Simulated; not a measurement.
Geometry relaxation, with input and output: SrAlSiH (part 1 of 2)

- system: SrAlSiH (P3m1, 4 atoms in the cell)
- method: DFT PBE, scalar-relativistic, plane waves, PAW, no spin polarisation

The structure derives from a Materials Project entry. Figures and captions count atoms from 1; the log counts them from 0 in places.

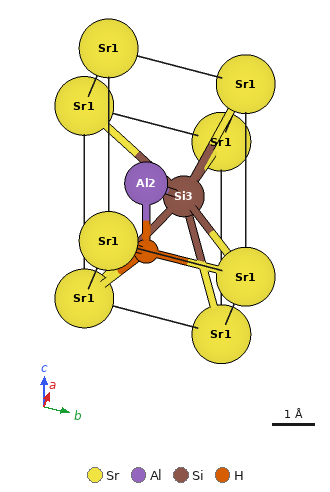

The structure as given in the input (ball-and-stick view of the cell of the calculation, seen at an oblique angle; atoms are numbered from 1 in the order of the input).

The input
```yaml
crystal:
  lattice:
    - [4.229390708, 0.0, 0.0]
    - [-2.114695354, 3.6627597956, 0.0]
    - [0.0, 0.0, 4.964784]
  atoms:
    - { symbol: Sr, position: [0.0, 0.0, 0.000185] }
    - { symbol: Al, position: [0.66666667, 0.33333333, 0.460426] }
    - { symbol: Si, position: [0.33333333, 0.66666667, 0.554735] }
    - { symbol: H, position: [0.66666667, 0.33333333, 0.107654] }
basis:
  ecutwfc: 520.0
kpoints:
  mp_grid: { grid: [9, 9, 6] }
hamiltonian:
  xc: pbe
  pseudopotentials: { kind: paw }
scf:
  occupations: { method: gaussian, width: 0.02 }
output:
  forces: true
  stress: true
  eigenvalues: true
  write_density: true
  write_potential: true
  elf: true
  volumetric_format: npy
relax:
  adjacent_minimum: "off"
  f_tol: 0.005
  max_steps: 80
  cell: { stress_tol: 0.05 }
```

Machine: 1 thread of Arm Neoverse N1, 98 GiB of memory available, shared host.

Command:
```bash
dft run input.yaml --threads 1 --pin off --max-ram 2048MiB --backend cpu --events-out ev --progress --plain --runs-dir out
```

Output
```
Engine: dft, aarch64-unknown-linux-gnu
Pseudopotentials: kind: paw
Pseudopotential: Sr, paw, valence charge 10, recommended cutoff 420 eV (normal), Sr.paw
Pseudopotential: Al, paw, valence charge 3, recommended cutoff 420 eV (normal), Al.paw
Pseudopotential: Si, paw, valence charge 4, recommended cutoff 420 eV (normal), Si.paw
Pseudopotential: H, paw, valence charge 1, recommended cutoff 420 eV (normal), H.paw
Functional definition: PBE
  parameter kappa = 0.804
  parameter beta = 0.06672455060314922
  exchange = pbe_x(kappa = kappa, mu = beta*pi^2/3)
  correlation = pbe_c(beta = beta)
Crystal: 4 atoms, lattice volume = 76.911 Å³
Basis set: ecut = 520 eV, 2053 PW (Γ), exchange–correlation on 64×64×80 points (8 copies of the dense FFT grid, shifted against one another)
Bands: 13, of which v1, the nominal top of the filled ones, is band 9 counted from 1 (8 counted from 0)
Symmetry: 6 space group operations
Space group: P3m1 (ITA 156), of the structure as read, at distance tolerance 4.3e-5 Å
k-points: 62 of 486 (time reversal used)
Non-local potential: Sr, projectors of the file, l = 0: 3, l = 1: 2, l = 2: 2
Non-local potential: Al, projectors of the file, l = 0: 2, l = 1: 2, l = 2: 1
Non-local potential: Si, projectors of the file, l = 0: 2, l = 1: 2, l = 2: 2
Non-local potential: H, projectors of the file, l = 0: 2, l = 1: 1
PAW form: soft (Blöchl's): semilocal exchange-correlation on the pseudo side does not see the compensation charge
PAW one-centre angular grid: Sr, 110 points (default); XC on 64 Gauss nodes
PAW one-centre angular grid: Al, 110 points (default); XC on 64 Gauss nodes
PAW one-centre angular grid: Si, 110 points (default); XC on 64 Gauss nodes
PAW one-centre angular grid: H, 110 points (default); XC on 64 Gauss nodes
Initial density: superposition of atomic densities (neutral atoms: chi_scale 0, normalization atom), corrected by the library's trained network
Initial wavefunctions: pseudopotential atomic-orbital guess
Functional: x = pbe(κ = 0.804, μ = 0.2195149727645171), c = pbe(β = 0.06672455060314922)
SCF iter   1: F=—  HF=-4735.161757 eV  |F-HF|=—  |Δ(HF+E_count)|=         —  Δρ=2.95e-3  dr2=7.58e-3  ethr=1.77e-3  ⟨swp⟩=7.7  Hψ=6504  notcnv=0
preconditioner: auto → Resta (q_TF=auto, 2.142 Å⁻¹)  ε∞=4.9  [insulator: Δε(μ)=0.613 eV  Ē_g=6.795 eV  σ=0.020 eV  W_gap=1.00  n_scr=20 (ndim 8)  ℏωp=13.4 eV  f_vac=0.000  D(μ)=0.00/eV (n_scr^D=0)  ε∞_Penn≈4.9]
SCF iter   2: F=—  HF=-4735.161452 eV  |F-HF|=—  |Δ(HF+E_count)|=   3.05e-4  Δρ=1.75e-3  dr2=2.73e-3  ethr=4.21e-5  ⟨swp⟩=2.4  Hψ=1981  notcnv=0
SCF iter   3: F=—  HF=-4735.161190 eV  |F-HF|=—  |Δ(HF+E_count)|=   2.62e-4  Δρ=3.14e-4  dr2=1.53e-4  ethr=1.52e-5  ⟨swp⟩=2.1  Hψ=1218  notcnv=0
SCF iter   4: F=—  HF=-4735.161153 eV  |F-HF|=—  |Δ(HF+E_count)|=   3.67e-5  Δρ=1.30e-4  dr2=2.64e-5  ethr=8.52e-7  ⟨swp⟩=2.2  Hψ=1103  notcnv=0
SCF iter   5: F=—  HF=-4735.161177 eV  |F-HF|=—  |Δ(HF+E_count)|=   2.36e-5  Δρ=2.26e-5  dr2=6.97e-7  ethr=1.47e-7  ⟨swp⟩=2.2  Hψ=1053  notcnv=0
SCF iter   6: F=-4735.161177 eV  HF=-4735.161177 eV  |F-HF|=3.43e-8  |Δ(HF+E_count)|=   2.98e-7  Δρ=7.21e-6  dr2=5.67e-8  ethr=5.56e-10  ⟨swp⟩=12.4  Hψ=7395  notcnv=0
SCF 1 converged in 6 iterations: F = -4735.161177 eV  dr2 = 5.67e-8
  greatest PAW one-centre occupation: 0.986 electrons in one spin orbital (limit 2), on the Sr atom at site 0 (counted from 0), in its partial waves of l = 0
relax step   1: F+E_penalty+E_count = -4735.16117698 eV  Δ(F+E_penalty+E_count) = +0.000e0 eV  max|allowed force component| = 2.623e-2 eV/Å  Δτ_max = 0.0000 Å  P = -0.041 GPa  Ω = 76.911 Å³  (6 SCF iters, dr2 threshold 1.00e-7 eV, accepted)
Crystal: 4 atoms, lattice volume = 76.592 Å³
Initial density: handed on by an earlier stage of this run
Initial wavefunctions: those handed on with the density
iter 1 solved again at ethr=4.49e-6 eV; its pass at ethr=3.10e-3 eV (dr2=8.09e-4 eV) is discarded
SCF iter   1: F=—  HF=-4735.161385 eV  |F-HF|=—  |Δ(HF+E_count)|=         —  Δρ=7.97e-4  dr2=8.71e-4  ethr=4.49e-6  ⟨swp⟩=3.8  Hψ=7373  notcnv=0
preconditioner: auto → Resta (q_TF=auto, 2.143 Å⁻¹)  ε∞=4.9  [insulator: Δε(μ)=0.638 eV  Ē_g=6.816 eV  σ=0.020 eV  W_gap=1.00  n_scr=20 (ndim 8)  ℏωp=13.4 eV  f_vac=0.000  D(μ)=0.00/eV (n_scr^D=0)  ε∞_Penn≈4.9]
SCF iter   2: F=—  HF=-4735.161188 eV  |F-HF|=—  |Δ(HF+E_count)|=   1.97e-4  Δρ=4.04e-4  dr2=1.98e-4  ethr=4.49e-6  ⟨swp⟩=1.6  Hψ=888  notcnv=0
SCF iter   3: F=—  HF=-4735.161121 eV  |F-HF|=—  |Δ(HF+E_count)|=   6.67e-5  Δρ=5.18e-5  dr2=3.09e-6  ethr=1.10e-6  ⟨swp⟩=2.2  Hψ=1041  notcnv=0
SCF iter   4: F=—  HF=-4735.161143 eV  |F-HF|=—  |Δ(HF+E_count)|=   2.21e-5  Δρ=1.49e-5  dr2=1.29e-7  ethr=1.71e-8  ⟨swp⟩=2.0  Hψ=1300  notcnv=0
SCF iter   5: F=-4735.161143 eV  HF=-4735.161143 eV  |F-HF|=2.86e-9  |Δ(HF+E_count)|=   2.23e-8  Δρ=3.04e-6  dr2=8.01e-9  ethr=2.39e-10  ⟨swp⟩=11.2  Hψ=6681  notcnv=0
SCF 2 converged in 5 iterations: F = -4735.161143 eV  dr2 = 8.01e-9
relax step   2: F+E_penalty+E_count = -4735.16114298 eV  Δ(F+E_penalty+E_count) = +3.399e-5 eV  max|allowed force component| = 4.532e-2 eV/Å  Δτ_max = 0.0146 Å  P = +0.057 GPa  Ω = 76.592 Å³  energy of the carried Pulay correction = +7.551e-6 eV  (5 SCF iters, dr2 threshold 4.30e-8 eV, rejected (line search))
Crystal: 4 atoms, lattice volume = 76.775 Å³
iter 1 solved again at ethr=4.27e-6 eV; its pass at ethr=3.10e-3 eV (dr2=7.68e-4 eV) is discarded
SCF iter   1: F=—  HF=-4735.161528 eV  |F-HF|=—  |Δ(HF+E_count)|=         —  Δρ=6.30e-4  dr2=8.73e-4  ethr=4.27e-6  ⟨swp⟩=3.0  Hψ=6862  notcnv=0
preconditioner: auto → Resta (q_TF=auto, 2.142 Å⁻¹)  ε∞=4.9  [insulator: Δε(μ)=0.592 eV  Ē_g=6.809 eV  σ=0.020 eV  W_gap=1.00  n_scr=20 (ndim 8)  ℏωp=13.4 eV  f_vac=0.000  D(μ)=0.00/eV (n_scr^D=0)  ε∞_Penn≈4.9]
SCF iter   2: F=—  HF=-4735.161321 eV  |F-HF|=—  |Δ(HF+E_count)|=   2.07e-4  Δρ=2.88e-4  dr2=1.57e-4  ethr=4.27e-6  ⟨swp⟩=2.2  Hψ=1013  notcnv=0
SCF iter   3: F=—  HF=-4735.161264 eV  |F-HF|=—  |Δ(HF+E_count)|=   5.72e-5  Δρ=5.48e-5  dr2=4.97e-6  ethr=8.73e-7  ⟨swp⟩=2.1  Hψ=1008  notcnv=0
SCF iter   4: F=—  HF=-4735.161289 eV  |F-HF|=—  |Δ(HF+E_count)|=   2.52e-5  Δρ=1.92e-5  dr2=2.59e-7  ethr=2.76e-8  ⟨swp⟩=2.0  Hψ=1338  notcnv=0
SCF iter   5: F=—  HF=-4735.161287 eV  |F-HF|=—  |Δ(HF+E_count)|=   2.02e-6  Δρ=5.70e-6  dr2=3.12e-8  ethr=1.44e-9  ⟨swp⟩=2.1  Hψ=1349  notcnv=0
SCF iter   6: F=—  HF=-4735.161287 eV  |F-HF|=—  |Δ(HF+E_count)|=  5.78e-10  Δρ=7.52e-7  dr2=7.16e-10  ethr=1.73e-10  ⟨swp⟩=2.0  Hψ=1274  notcnv=0
SCF iter   7: F=-4735.161287 eV  HF=-4735.161287 eV  |F-HF|=1.36e-11  |Δ(HF+E_count)|=  2.10e-10  Δρ=2.07e-7  dr2=3.58e-11  ethr=1.00e-12  ⟨swp⟩=5.8  Hψ=4710  notcnv=0
SCF 3 converged in 7 iterations: F = -4735.161287 eV  dr2 = 3.58e-11
relax step   3: F+E_penalty+E_count = -4735.16128717 eV  Δ(F+E_penalty+E_count) = -1.102e-4 eV  max|allowed force component| = 3.151e-2 eV/Å  Δτ_max = 0.0088 Å  P = -0.039 GPa  Ω = 76.775 Å³  energy of the carried Pulay correction = +3.199e-6 eV  (7 SCF iters, accepted)
Crystal: 4 atoms, lattice volume = 76.738 Å³
iter 1 solved again at ethr=1.12e-6 eV; its pass at ethr=3.10e-3 eV (dr2=2.01e-4 eV) is discarded
SCF iter   1: F=—  HF=-4735.161486 eV  |F-HF|=—  |Δ(HF+E_count)|=         —  Δρ=2.97e-4  dr2=2.27e-4  ethr=1.12e-6  ⟨swp⟩=3.0  Hψ=6643  notcnv=0
preconditioner: auto → Resta (q_TF=auto, 2.143 Å⁻¹)  ε∞=4.9  [insulator: Δε(μ)=0.615 eV  Ē_g=6.813 eV  σ=0.020 eV  W_gap=1.00  n_scr=20 (ndim 8)  ℏωp=13.4 eV  f_vac=0.000  D(μ)=0.00/eV (n_scr^D=0)  ε∞_Penn≈4.9]
SCF iter   2: F=—  HF=-4735.161432 eV  |F-HF|=—  |Δ(HF+E_count)|=   5.36e-5  Δρ=1.35e-4  dr2=4.03e-5  ethr=1.12e-6  ⟨swp⟩=2.1  Hψ=1012  notcnv=0
SCF iter   3: F=—  HF=-4735.161432 eV  |F-HF|=—  |Δ(HF+E_count)|=   1.44e-7  Δρ=2.85e-5  dr2=1.57e-6  ethr=2.24e-7  ⟨swp⟩=2.0  Hψ=1007  notcnv=0
SCF iter   4: F=—  HF=-4735.161432 eV  |F-HF|=—  |Δ(HF+E_count)|=   4.83e-7  Δρ=1.07e-5  dr2=8.00e-8  ethr=8.72e-9  ⟨swp⟩=2.0  Hψ=1341  notcnv=0
SCF iter   5: F=-4735.161432 eV  HF=-4735.161432 eV  |F-HF|=8.52e-9  |Δ(HF+E_count)|=   5.33e-9  Δρ=3.41e-6  dr2=1.47e-8  ethr=3.45e-10  ⟨swp⟩=10.2  Hψ=6200  notcnv=0
SCF 4 converged in 5 iterations: F = -4735.161432 eV  dr2 = 1.47e-8
relax step   4: F+E_penalty+E_count = -4735.16143177 eV  Δ(F+E_penalty+E_count) = -1.446e-4 eV  max|allowed force component| = 5.661e-3 eV/Å  Δτ_max = 0.0055 Å  P = -0.025 GPa  Ω = 76.738 Å³  energy of the carried Pulay correction = +4.082e-6 eV  (5 SCF iters, dr2 threshold 6.20e-8 eV, accepted)
Crystal: 4 atoms, lattice volume = 76.667 Å³
iter 1 solved again at ethr=4.74e-8 eV; its pass at ethr=3.10e-3 eV (dr2=8.53e-6 eV) is discarded
SCF iter   1: F=—  HF=-4735.161426 eV  |F-HF|=—  |Δ(HF+E_count)|=         —  Δρ=7.90e-5  dr2=7.86e-6  ethr=4.74e-8  ⟨swp⟩=3.0  Hψ=6834  notcnv=0
preconditioner: auto → Resta (q_TF=auto, 2.143 Å⁻¹)  ε∞=4.9  [insulator: Δε(μ)=0.605 eV  Ē_g=6.816 eV  σ=0.020 eV  W_gap=1.00  n_scr=20 (ndim 8)  ℏωp=13.4 eV  f_vac=0.000  D(μ)=0.00/eV (n_scr^D=0)  ε∞_Penn≈4.9]
SCF iter   2: F=—  HF=-4735.161440 eV  |F-HF|=—  |Δ(HF+E_count)|=   1.43e-5  Δρ=4.36e-5  dr2=2.01e-6  ethr=4.37e-8  ⟨swp⟩=1.4  Hψ=878  notcnv=0
SCF iter   3: F=—  HF=-4735.161439 eV  |F-HF|=—  |Δ(HF+E_count)|=   7.67e-7  Δρ=5.97e-6  dr2=3.84e-8  ethr=1.12e-8  ⟨swp⟩=2.5  Hψ=1149  notcnv=0
SCF iter   4: F=-4735.161439 eV  HF=-4735.161439 eV  |F-HF|=8.82e-11  |Δ(HF+E_count)|=   2.53e-9  Δρ=1.24e-6  dr2=1.52e-9  ethr=4.35e-11  ⟨swp⟩=10.5  Hψ=6184  notcnv=0
SCF 5 converged in 4 iterations: F = -4735.161439 eV  dr2 = 1.52e-9
relax step   5: F+E_penalty+E_count = -4735.16143917 eV  Δ(F+E_penalty+E_count) = -7.401e-6 eV  max|allowed force component| = 6.686e-3 eV/Å  Δτ_max = 0.0013 Å  P = +0.017 GPa  Ω = 76.667 Å³  energy of the carried Pulay correction = +5.773e-6 eV  (4 SCF iters, dr2 threshold 7.83e-9 eV, accepted)
Crystal: 4 atoms, lattice volume = 76.692 Å³
iter 1 solved again at ethr=4.80e-9 eV; its pass at ethr=3.10e-3 eV (dr2=8.64e-7 eV) is discarded
SCF iter   1: F=—  HF=-4735.161429 eV  |F-HF|=—  |Δ(HF+E_count)|=         —  Δρ=2.87e-5  dr2=7.44e-7  ethr=4.80e-9  ⟨swp⟩=3.1  Hψ=6805  notcnv=0
preconditioner: auto → Resta (q_TF=auto, 2.143 Å⁻¹)  ε∞=4.9  [insulator: Δε(μ)=0.607 eV  Ē_g=6.815 eV  σ=0.020 eV  W_gap=1.00  n_scr=20 (ndim 8)  ℏωp=13.4 eV  f_vac=0.000  D(μ)=0.00/eV (n_scr^D=0)  ε∞_Penn≈4.9]
SCF iter   2: F=—  HF=-4735.161446 eV  |F-HF|=—  |Δ(HF+E_count)|=   1.64e-5  Δρ=1.76e-5  dr2=2.81e-7  ethr=4.13e-9  ⟨swp⟩=2.0  Hψ=876  notcnv=0
SCF iter   3: F=—  HF=-4735.161446 eV  |F-HF|=—  |Δ(HF+E_count)|=   2.70e-8  Δρ=1.85e-6  dr2=3.38e-9  ethr=1.56e-9  ⟨swp⟩=2.4  Hψ=1116  notcnv=0
SCF iter   4: F=-4735.161446 eV  HF=-4735.161446 eV  |F-HF|=1.06e-10  |Δ(HF+E_count)|=  6.12e-10  Δρ=6.08e-7  dr2=2.82e-10  ethr=1.55e-11  ⟨swp⟩=8.0  Hψ=4643  notcnv=0
SCF 6 converged in 4 iterations: F = -4735.161446 eV  dr2 = 2.82e-10
relax step   6: F+E_penalty+E_count = -4735.16144584 eV  Δ(F+E_penalty+E_count) = -6.666e-6 eV  max|allowed force component| = 4.004e-4 eV/Å  Δτ_max = 0.0010 Å  P = +0.003 GPa  Ω = 76.692 Å³  energy of the carried Pulay correction = +5.181e-6 eV  (4 SCF iters, dr2 threshold 2.79e-9 eV, accepted)
Initial wavefunctions: pseudopotential atomic-orbital guess (no wavefunctions were taken with the density)
iter 1 solved again at ethr=9.13e-7 eV; its pass at ethr=3.10e-3 eV (dr2=1.64e-4 eV) is discarded
SCF iter   1: F=—  HF=-4735.161428 eV  |F-HF|=—  |Δ(HF+E_count)|=         —  Δρ=2.52e-6  dr2=2.88e-9  ethr=9.13e-7  ⟨swp⟩=3.1  Hψ=8917  notcnv=0
eigensolver tolerance schedule: the retry pair's looser diagonalisation over-reported the residual by 57131.31 of it (diagonalisation noise at an unbounded share of the residual, at the tolerance the schedule requests for it); recorded, not acted on — ethr = c·dr2/N_el stays at c = 1.0e-1
SCF iter   2: F=—  HF=-4735.161440 eV  |F-HF|=—  |Δ(HF+E_count)|=   1.25e-5  Δρ=1.31e-6  dr2=7.32e-10  ethr=1.60e-11  ⟨swp⟩=4.5  Hψ=2420  notcnv=0
SCF iter   3: F=—  HF=-4735.161440 eV  |F-HF|=—  |Δ(HF+E_count)|=  2.74e-10  Δρ=9.03e-7  dr2=3.20e-10  ethr=4.07e-12  ⟨swp⟩=1.0  Hψ=806  notcnv=0
SCF iter   4: F=-4735.161440 eV  HF=-4735.161440 eV  |F-HF|=2.73e-12  |Δ(HF+E_count)|=  3.68e-10  Δρ=1.52e-7  dr2=1.31e-11  ethr=1.00e-12  ⟨swp⟩=5.2  Hψ=4597  notcnv=0
SCF 7 converged in 4 iterations: F = -4735.161440 eV  dr2 = 1.31e-11
relax step   7: F+E_penalty+E_count = -4735.16144048 eV  Δ(F+E_penalty+E_count) = +5.357e-6 eV  max|allowed force component| = 4.032e-4 eV/Å  Δτ_max = 0.0000 Å  P = +0.003 GPa  Ω = 76.692 Å³  stress off target by 5.23e-3 GPa  SCF on the basis re-selected at this cell (its energy is not comparable with the rows above)  (4 SCF iters)
```

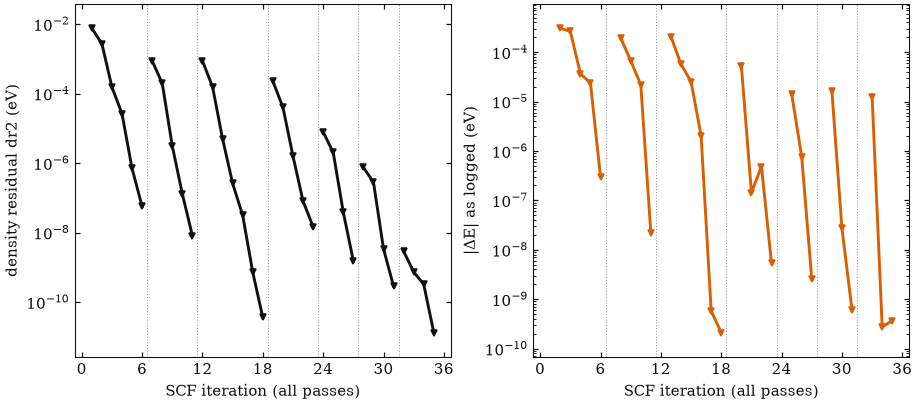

Convergence of the self-consistent field: density residual dr2 and size of the energy change against the SCF iteration. The dotted lines part the SCF passes of the relaxation: geometry steps, rejected trials and re-solves on a re-selected basis. The 7 passes take 4 to 7 iterations each, 35 in all.

The PBE cell relaxation behind this (4 atoms in its input) took 2.4 min of wall time on one thread of Arm Neoverse N1. The machine was shared, so the time is rough. The program was a development build.
